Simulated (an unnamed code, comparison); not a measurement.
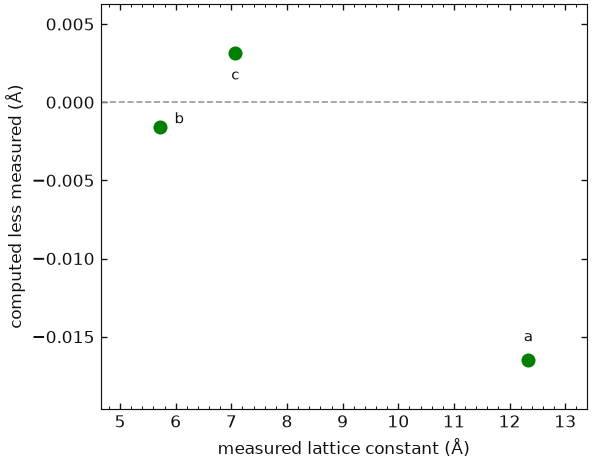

Computed with the unnamed code: density functional and related methods for the ideal system with static nuclei, beside a published experiment.

| setting | value |
| --- | --- |
| method | PBE+D3(BJ) |
| wave cutoff | 420 eV |
| k mesh | 2x4x4 |

Figure. Comparison of calculated and measured values of the lattice constant for BaY₂ZnO₅, space group Pnma (No. 62). The deviations are plotted against the measured values.

The measurement: x-ray powder Rietveld refinement; powder.

The mean deviation, computed less measured, is 0.00 Å and the mean absolute deviation 0.01 Å. The largest miss is that of a: 12.32 computed against 12.34 Å measured. The values, computed (measured): c 7.07 (7.07); a 12.32 (12.34); b 5.71 (5.71).

Notes kept with the whole set of runs made for this paper; some concern runs or levels that aren't shown here:
- Cells, moduli and phonons were computed without spin-orbit coupling.

Run times: 6 of the runs behind this (unnamed code; inputs of 36 atoms) took 20 s to 6.1 min of wall time each (median 4.1 min), on 8 threads of Arm Neoverse V2. The hosts were shared with other jobs. The unnamed code was a development build.
